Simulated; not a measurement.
# InSe: geometry relaxation

- system: InSe (4 atoms in the cell)
- method: DFT PBE, scalar-relativistic, plane waves, PAW, no spin polarisation

The structure derives from an entry of the Crystallography Open Database. Figures and captions count atoms from 1; the log counts them from 0 in places.

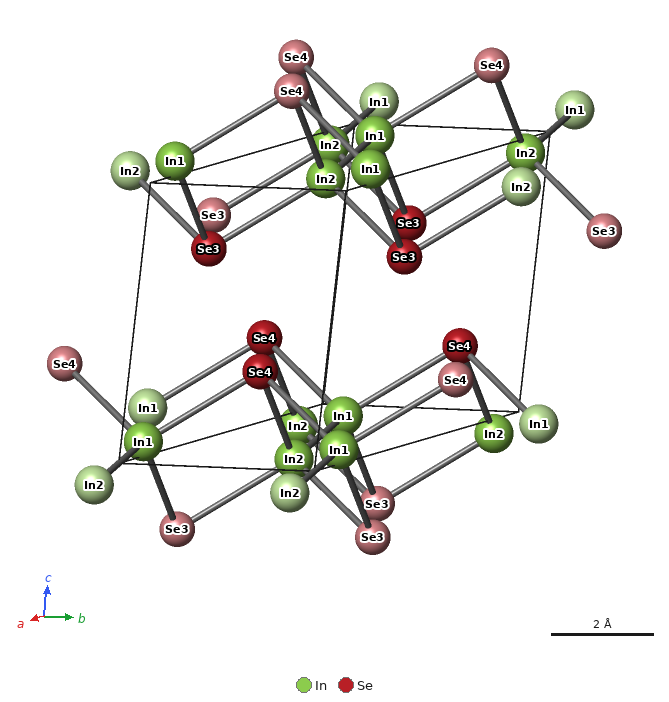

Fig. 1: The starting structure (ball-and-stick view of the cell 2 times as large as that of the calculation, set on its symmetry axes, seen slightly off an axis; neighbours outside the cell are drawn fainter; atoms are numbered from 1 in the order of the input). An atom can appear more than once, as a periodic image. Near neighbours in the periodic cell (some may lie outside the picture): In has 1 In at 2.83 Å and 3 Se at 2.70 to 2.72 Å; Se has 3 In at 2.70 to 2.72 Å.

### Results in brief

- outcome: converged
- space group (tolerance 0.01 Å): C2/m (12)
- electrons treated: 58
- free energy: −22135.8116 eV
- Fermi energy: 6.531 eV
- gap on the k-point mesh: 1.07 eV
- pressure: 0.01 GPa
- final volume: 127.93 Å³
- largest force (length of the vector) at the end: 0.003 eV/Å
- final cell: a = 6.107 Å, b = 6.107 Å, c = 5.680 Å, α = 107.17°, β = 107.17°, γ = 39.49°
- hardware: 2 threads of Arm Neoverse V2, 24 GiB of memory available, shared host
- wall time: 33 s (CPU time 66 s)
- peak memory: 0.68 GiB

### The input
```yaml
crystal:
  lattice:
    - [5.7469673081, -2.0633480209, -0.1277507534]
    - [5.7469673081, 2.0633480209, -0.1277507534]
    - [-1.6614151259, 0.0, 5.4313206602]
  atoms:
    - { symbol: In, position: [0.887931014, 0.887931014, 0.0532932932] }
    - { symbol: In, position: [0.112068986, 0.112068986, 0.9467067068] }
    - { symbol: Se, position: [0.6661962058, 0.6661962058, 0.6941016459] }
    - { symbol: Se, position: [0.3338037942, 0.3338037942, 0.3058983541] }
basis:
  ecutwfc: 420
kpoints:
  mp_grid: { grid: [8, 8, 6] }
hamiltonian:
  xc: pbe
scf:
  occupations: { method: gaussian, width: 0.02 }
output:
  forces: true
  stress: true
  eigenvalues: true
  write_density: true
  write_potential: true
  elf: true
  volumetric_format: npy
relax:
  adjacent_minimum: "off"
  f_tol: 0.005
  max_steps: 80
  cell: { stress_tol: 0.05 }
```

Run as:
```bash
dft run input.yaml --threads 2 --pin off --max-ram 5120MiB --backend cpu --events-out ev --progress --plain --runs-dir out
```

### Log
```
Engine: dft, aarch64-unknown-linux-gnu
Pseudopotentials: kind: paw
Pseudopotential: In, paw, valence charge 13, recommended cutoff 420 eV (normal), In.paw
Pseudopotential: Se, paw, valence charge 16, recommended cutoff 420 eV (normal), Se.paw
Functional definition: PBE
  parameter kappa = 0.804
  parameter beta = 0.06672455060314922
  exchange = pbe_x(kappa = kappa, mu = beta*pi^2/3)
  correlation = pbe_c(beta = beta)
Crystal: 4 atoms, lattice volume = 127.933 Å³
Basis set: ecut = 420 eV, 2501 PW (Γ), exchange–correlation on 90×90×80 points (8 copies of the dense FFT grid, shifted against one another)
Bands: 35, of which v1, the nominal top of the filled ones, is band 29 counted from 1 (28 counted from 0)
Symmetry: 4 space group operations
Space group: C2/m (ITA 12), of the structure as read, at distance tolerance 5.0e-5 Å
k-points: 114 of 384
Non-local potential: In, projectors of the file, l = 0: 2, l = 1: 2, l = 2: 2, l = 3: 2
Non-local potential: Se, projectors of the file, l = 0: 2, l = 1: 2, l = 2: 3, l = 3: 1
PAW form: soft (Blöchl's): semilocal exchange-correlation on the pseudo side does not see the compensation charge
PAW one-centre angular grid: In, 590 points (default); XC on 64 Gauss nodes
PAW one-centre angular grid: Se, 590 points (default); XC on 64 Gauss nodes
Initial density: superposition of atomic densities (neutral atoms: chi_scale 0, normalization atom), corrected by the library's trained network
Initial wavefunctions: pseudopotential atomic-orbital guess
Functional: x = pbe(κ = 0.804, μ = 0.2195149727645171), c = pbe(β = 0.06672455060314922)
SCF iter   1: F=—  HF=-22135.814033 eV  |F-HF|=—  |Δ(HF+E_count)|=         —  Δρ=1.48e-3  dr2=3.07e-3  ethr=1.77e-3  ⟨swp⟩=7.1  Hψ=16640  notcnv=0
preconditioner: auto → Resta (q_TF=auto, 2.391 Å⁻¹)  ε∞=3.2  [insulator: Δε(μ)=1.084 eV  Ē_g=13.753 eV  σ=0.020 eV  W_gap=1.00  n_scr=36 (ndim 8)  ℏωp=20.2 eV  f_vac=0.145  D(μ)=0.00/eV (n_scr^D=0)  ε∞_Penn≈3.2]
SCF iter   2: F=—  HF=-22135.811358 eV  |F-HF|=—  |Δ(HF+E_count)|=   2.67e-3  Δρ=7.99e-4  dr2=6.62e-4  ethr=5.29e-6  ⟨swp⟩=2.0  Hψ=7587  notcnv=0  defer=169
SCF iter   3: F=—  HF=-22135.811467 eV  |F-HF|=—  |Δ(HF+E_count)|=   1.09e-4  Δρ=3.25e-4  dr2=1.31e-4  ethr=1.14e-6  ⟨swp⟩=2.0  Hψ=5646  notcnv=0  defer=169
SCF iter   4: F=—  HF=-22135.811548 eV  |F-HF|=—  |Δ(HF+E_count)|=   8.07e-5  Δρ=7.54e-5  dr2=9.34e-6  ethr=2.26e-7  ⟨swp⟩=2.0  Hψ=4847  notcnv=0  defer=169
SCF iter   5: F=—  HF=-22135.811558 eV  |F-HF|=—  |Δ(HF+E_count)|=   1.01e-5  Δρ=2.44e-5  dr2=1.26e-6  ethr=1.61e-8  ⟨swp⟩=2.0  Hψ=5987  notcnv=0  defer=169
SCF iter   6: F=—  HF=-22135.811559 eV  |F-HF|=—  |Δ(HF+E_count)|=   9.21e-7  Δρ=7.84e-6  dr2=1.53e-7  ethr=2.17e-9  ⟨swp⟩=2.0  Hψ=7127  notcnv=0  defer=169
SCF iter   7: F=-22135.811559 eV  HF=-22135.811559 eV  |F-HF|=9.64e-9  |Δ(HF+E_count)|=   1.07e-7  Δρ=4.59e-6  dr2=2.03e-8  ethr=1.72e-10  ⟨swp⟩=12.1  Hψ=28043  notcnv=0
SCF 1 converged in 7 iterations: F = -22135.811559 eV  dr2 = 2.03e-8
  greatest PAW one-centre occupation: 1.000 electrons in one spin orbital (limit 2), on the Se atom at site 3 (counted from 0), in its partial waves of l = 2
relax step   1: F+E_penalty+E_count = -22135.81155872 eV  Δ(F+E_penalty+E_count) = +0.000e0 eV  max|allowed force component| = 2.813e-3 eV/Å  Δτ_max = 0.0000 Å  P = +0.012 GPa  Ω = 127.933 Å³  (7 SCF iters, dr2 threshold 1.00e-7 eV, accepted)
Initial density: handed on by an earlier stage of this run
Initial wavefunctions: pseudopotential atomic-orbital guess (no wavefunctions were taken with the density)
iter 1 solved again at ethr=3.38e-7 eV; its pass at ethr=3.10e-3 eV (dr2=1.96e-4 eV) is discarded
SCF iter   1: F=—  HF=-22135.811556 eV  |F-HF|=—  |Δ(HF+E_count)|=         —  Δρ=5.53e-6  dr2=2.47e-8  ethr=3.38e-7  ⟨swp⟩=3.0  Hψ=25061  notcnv=0
eigensolver tolerance schedule: the retry pair's looser diagonalisation over-reported the residual by 7943.88 of it (diagonalisation noise at 6.47 of the residual, at the tolerance the schedule requests for it); recorded, not acted on — ethr = c·dr2/N_el stays at c = 1.0e-1
preconditioner: auto → Resta (q_TF=auto, 2.391 Å⁻¹)  ε∞=3.2  [insulator: Δε(μ)=1.070 eV  Ē_g=13.747 eV  σ=0.020 eV  W_gap=1.00  n_scr=36 (ndim 8)  ℏωp=20.2 eV  f_vac=0.148  D(μ)=0.00/eV (n_scr^D=0)  ε∞_Penn≈3.2]
SCF iter   2: F=—  HF=-22135.811559 eV  |F-HF|=—  |Δ(HF+E_count)|=   3.20e-6  Δρ=1.74e-6  dr2=4.49e-9  ethr=4.25e-11  ⟨swp⟩=2.9  Hψ=9259  notcnv=0
SCF iter   3: F=—  HF=-22135.811559 eV  |F-HF|=—  |Δ(HF+E_count)|=   8.46e-9  Δρ=1.01e-6  dr2=1.78e-9  ethr=7.75e-12  ⟨swp⟩=2.0  Hψ=4790  notcnv=0
SCF iter   4: F=—  HF=-22135.811559 eV  |F-HF|=—  |Δ(HF+E_count)|=   5.62e-9  Δρ=1.77e-7  dr2=7.58e-11  ethr=3.07e-12  ⟨swp⟩=2.0  Hψ=5016  notcnv=0
SCF iter   5: F=-22135.811559 eV  HF=-22135.811559 eV  |F-HF|=3.64e-12  |Δ(HF+E_count)|=  8.73e-11  Δρ=7.29e-8  dr2=1.07e-11  ethr=1.00e-12  ⟨swp⟩=6.0  Hψ=18189  notcnv=0
SCF 2 converged in 5 iterations: F = -22135.811559 eV  dr2 = 1.07e-11
relax step   2: F+E_penalty+E_count = -22135.81155874 eV  Δ(F+E_penalty+E_count) = -1.232e-8 eV  max|allowed force component| = 2.804e-3 eV/Å  Δτ_max = 0.0000 Å  P = +0.012 GPa  Ω = 127.933 Å³  stress off target by 3.96e-2 GPa  SCF on the basis re-selected at this cell (its energy is not comparable with the rows above)  (5 SCF iters)
```

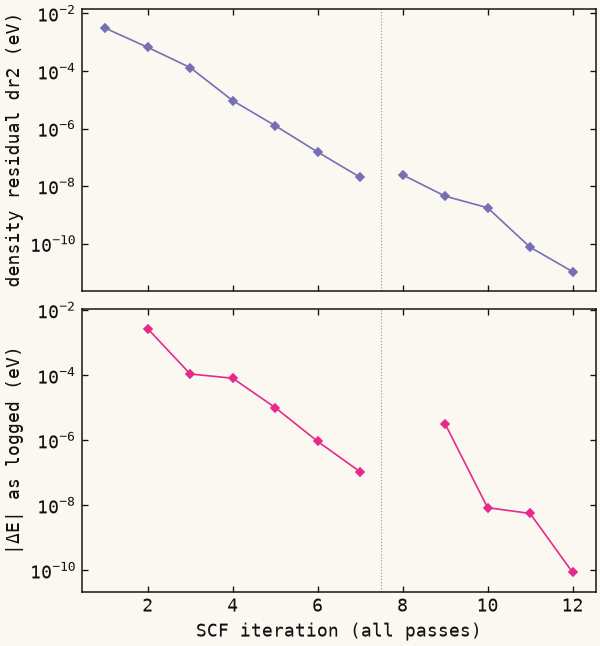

Fig. 2: Convergence of the self-consistent field: density residual dr2 and size of the energy change against the SCF iteration. The dotted lines part the SCF passes of the relaxation: geometry steps, rejected trials and re-solves on a re-selected basis. The passes take 7 and 5 iterations.

```
basis re-selected at this cell: Δ(F+E_penalty+E_count) = -1.232e-8 eV, ΔP = -0.000 GPa vs the last step (what re-selecting the basis moved, of the pressure what is left beyond the Pulay correction that the steps carried, after the strain that the cell walked since its last selection, with what the two solves' SCF thresholds leave and, on support functions, any second-order correction that the steps lacked; it is no measure of the basis error at this ecutwfc). This SCF's stress stands 3.96e-2 GPa from its target on what of the cell is left free (relax.cell.stress_tol is 5.00e-2 GPa) and its largest allowed force component is 2.80e-3 eV/Å (relax.f_tol is 5.00e-3 eV/Å): within both
SCF converged after 5 iterations
Free energy (F): -22135.811559 eV
Harris-Foulkes:  -22135.811559 eV  (|F-HF|=3.64e-12)
Internal energy: -22135.811559 eV  (E = F + TS)
E sigma→0 (E₀):  -22135.811559 eV
Fermi energy:    6.530740 eV
--- Per-component energies (eV) ---
  E_band       = -966.247492
  E_kinetic    = 720.455477
  E_local      = -8350.222869  (includes V_loc(G=0)·N_el)
  E_nonlocal   = -456.999358
  E_hartree    = 3841.302835
  E_xc         = -637.751283
  E_vxc        = -393.105383  (∫ρ·V_xc dr)
  E_paw        = -12132.541313  (= ΣΔE_a)
  E_vpaw       = -168.979892  (= ΣTr[D̂ρ^β])
  E_aug_tail   = -0.001134  (compensation charges beyond the density's cutoff)
  E_ewald      = -5120.053915
  E_smearing   = -0.000000  (= −TS)
  E_closure    = 0.000000  (closes the sum)
  Σ components = -22135.811559   (vs F -22135.811559, Δ=0.00e0)
--- Forces (eV/Å), atoms counted from 1 ---
  atom   1  In     0.00078341     0.00000000    -0.00063341
  atom   2  In    -0.00078341    -0.00000000     0.00063341
  atom   3  Se    -0.00039184     0.00000000    -0.00280424
  atom   4  Se     0.00039184    -0.00000000     0.00280424
  max |Σ_I F_I| component: 4.34e-19 eV/Å
--- Stress (GPa, compression-positive) ---
       -0.000086      -0.000000      -0.001319
       -0.000000      -0.004669       0.000000
       -0.001319       0.000000       0.039569
  P = ⅓ Tr σ = 0.0116 GPa (0.116 kbar)
--- Band table (eV; the first three rows and the last of 114) ---
  k-point 0: bands = ["-41.0731", "-41.0730", "-41.0725", "-41.0724", "-41.0529", "-41.0527", "-41.0466", "-41.0464", "-41.0398", "-41.0397", "-8.5767", "-8.4761", "-8.3128", "-8.2727", "-8.2404", "-8.2386", "-8.1873", "-8.1625", "-8.1241", "-7.9834", "-7.0003", "-5.6915", "0.8853", "2.2099", "2.5934", "3.9699", "4.0884", "4.8346", "4.8621", "8.1551", "8.5531", "9.2313", "10.5398", "11.4135", "11.4370"]
  k-point 1: bands = ["-41.0731", "-41.0730", "-41.0725", "-41.0724", "-41.0529", "-41.0527", "-41.0466", "-41.0464", "-41.0398", "-41.0397", "-8.5797", "-8.4756", "-8.3129", "-8.2723", "-8.2404", "-8.2390", "-8.1872", "-8.1625", "-8.1241", "-7.9842", "-6.9422", "-5.7649", "0.8182", "2.0381", "2.8055", "4.1078", "4.1595", "4.8631", "4.9898", "7.7918", "8.1026", "9.6121", "10.3770", "11.3956", "11.9837"]
  k-point 2: bands = ["-41.0731", "-41.0730", "-41.0725", "-41.0724", "-41.0529", "-41.0527", "-41.0466", "-41.0464", "-41.0398", "-41.0397", "-8.5853", "-8.4747", "-8.3130", "-8.2715", "-8.2405", "-8.2399", "-8.1868", "-8.1624", "-8.1243", "-7.9858", "-6.7995", "-5.9380", "0.6958", "1.8106", "3.2486", "4.1499", "4.5032", "4.8608", "5.1198", "7.3359", "7.6720", "9.6952", "10.1440", "11.7198", "12.1135"]
  k-point 113: bands = ["-41.0731", "-41.0730", "-41.0725", "-41.0724", "-41.0529", "-41.0528", "-41.0465", "-41.0465", "-41.0398", "-41.0397", "-8.5394", "-8.4718", "-8.3717", "-8.3361", "-8.2637", "-8.2423", "-8.2079", "-8.1394", "-8.0530", "-7.9750", "-6.7698", "-5.8423", "0.0508", "1.3346", "3.5839", "4.1600", "4.7378", "4.9410", "5.6770", "7.8891", "8.7124", "9.6563", "10.8767", "11.2547", "11.8970"]
--- Relaxed structure (1 steps of the walk, 1 accepted, 1 SCFs on fresh bases) ---
  F+E_penalty+E_count = -22135.81155874 eV   max|allowed force component| = 2.804e-3 eV/Å   (the final SCF, on the basis selected at the relaxed cell)
  cell:  # Å, volume = 127.9333 Å³
    - [5.7469673081, -2.0633480209, -0.1277507534]
    - [5.7469673081, 2.0633480209, -0.1277507534]
    - [-1.6614151259, 0.0, 5.4313206602]
  atoms:
    - { symbol: In, position: [0.8879310139999999, 0.8879310139999999, 0.053293293199999994] }
    - { symbol: In, position: [0.112068986, 0.112068986, 0.9467067068000002] }
    - { symbol: Se, position: [0.6661962058, 0.6661962058, 0.6941016459] }
    - { symbol: Se, position: [0.33380379420000006, 0.33380379420000006, 0.3058983541] }
```

### Trajectory as extended XYZ (Å, eV, eV/Å), 2 frames, from step=1 to step=2
```
4
Lattice="5.7470 -2.0633 -0.1278 5.7470 2.0633 -0.1278 -1.6614 0.0000 5.4313" Properties=species:S:1:pos:R:3:forces:R:3 step=1 energy=-22135.81156 pressure_GPa=0.01
In   10.1173    0.0000    0.0626    0.0008   0.0000  -0.0006
In   -0.2848    0.0000    5.1132   -0.0008   0.0000   0.0006
Se    6.5040    0.0000    3.5997   -0.0004   0.0000  -0.0028
Se    3.3285    0.0000    1.5761    0.0004   0.0000   0.0028
4
Lattice="5.7470 -2.0633 -0.1278 5.7470 2.0633 -0.1278 -1.6614 0.0000 5.4313" Properties=species:S:1:pos:R:3:forces:R:3 step=2 energy=-22135.81156 pressure_GPa=0.01
In   10.1173    0.0000    0.0626    0.0008   0.0000  -0.0006
In   -0.2848    0.0000    5.1132   -0.0008   0.0000   0.0006
Se    6.5040    0.0000    3.5997   -0.0004   0.0000  -0.0028
Se    3.3285    0.0000    1.5761    0.0004   0.0000   0.0028
```

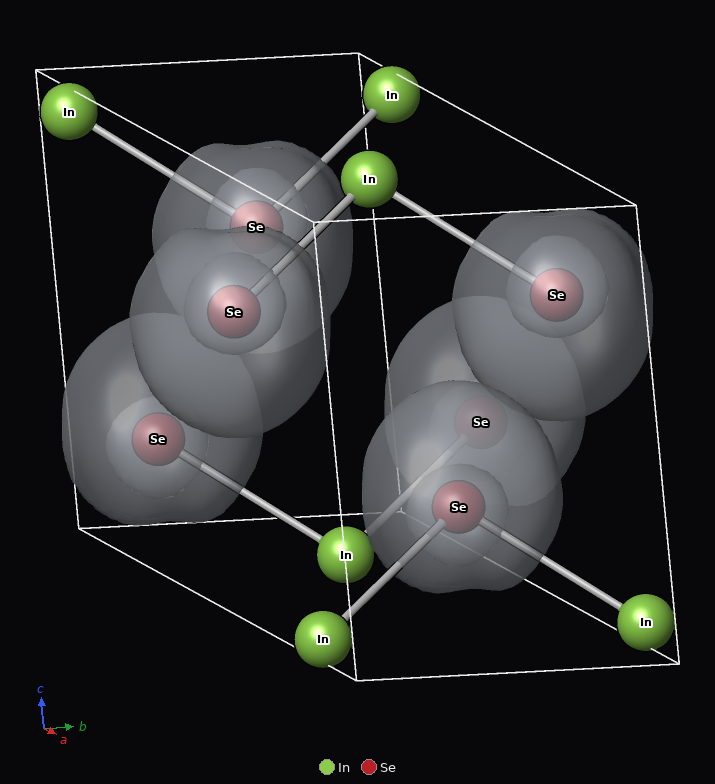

Fig. 3: Isosurface of the ELF at 0.7 (grey), seen slightly off an axis. Core shells and regions of very low density are left out. Sticks mark near contacts. The outline is the cell set on symmetry axes. Values along some short contacts: In–Se (2.70 Å): the ELF is about 0.50 at the midpoint. In–In (2.83 Å): the ELF is about 0.60 at the midpoint. The plotted fields are those of the smooth pseudo-waves, so they aren't physical inside the PAW spheres.

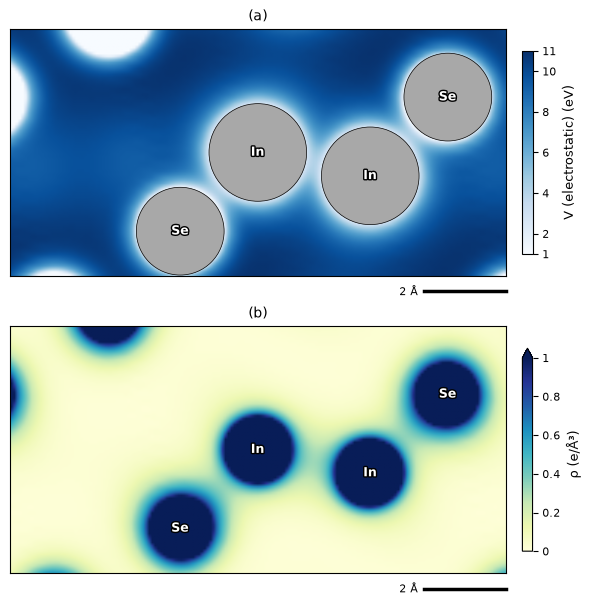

Fig. 4: (a) electrostatic potential (local pseudopotential plus Hartree) felt by an electron; (b) valence charge density (pseudo) on the (010) plane of the conventional cell. Grey discs, where drawn, cover atomic cores. Atoms in the plane: In and Se. In–Se (2.72 Å): ρ at the midpoint is about 0.36 e/Å³. In–In (2.83 Å): the density is about 0.32 e/Å³ at the midpoint. Away from the nuclei the density in this plane falls to 0.005 e/Å³ at its lowest. Outside the cores the potential energy rises away from the atoms and is highest about 2.1 Å from the nearest atoms; outside the discs it spans about 10 eV, and its zero is arbitrary.
